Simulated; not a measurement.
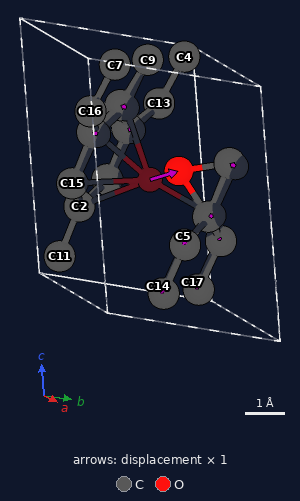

A relaxation of a defect cell of composition C$_{18}$O. The starting structure is drawn faded, the final one solid; purple arrows show the displacements, at their true length.

A ball-and-stick model of the cell of the calculation (origin shifted), seen slightly off an axis.

Case: O interstitial, charge +0, atoms relaxed at the host's cell.

These are results of DFT PBE+D3(BJ), scalar-relativistic, plane waves, PAW, not measurements. Set-up: plane-wave cutoff 420 eV; k-point mesh 4 × 4 × 4; occupations gaussian; smearing width 0.01 eV; mesh shifted by (0.5, 0.5, 0.5); no spin polarisation; atoms relaxed in a fixed cell; force threshold 0.025 eV/Å; at most 45 steps.

Q: Which element moves most?

A: Oxygen: up to 0.78 Å, against 0.18 Å for carbon.

Q: What did the optimiser do to the structure, and how much energy did it gain?

A: The energy falls by 3.165 eV per cell of the calculation in 11 geometry steps. The largest force component goes from 6.2 to 0.0054 eV/Å. The O atom moves most: 0.78 Å roughly along [1 2 1]. By element the largest moves are O 0.78 Å, C 0.18 Å. The cell stays as it was. Among the contacts that change: C–O 2.330 → 1.426 Å, C–O 1.969 → 2.787 Å, C–O 2.125 → 2.924 Å, C–O 1.903 → 2.506 Å. New near contacts form, among them: C–O (2.33 → 1.43 Å). Bond angles that change, for instance: C–C–C 120.0° → 116.8°, C–C–C 120.0° → 122.6°.

Limits of the set-up: the periodic images lie only 5.1 Å apart, so the values are limited by the cell's size.

A run of the PBE+D3(BJ) relaxation behind this (19 atoms in its input) took 2 min (wall time) on 4 threads of AMD EPYC 7R43 (Zen 3), with a peak memory of 0.67 GiB. The command was `dft run input.yaml --threads 4 --pin off --max-ram 10240MiB --backend cpu --events-out ev --progress --plain --runs-dir out`. The machine was shared, and the program was a development build.
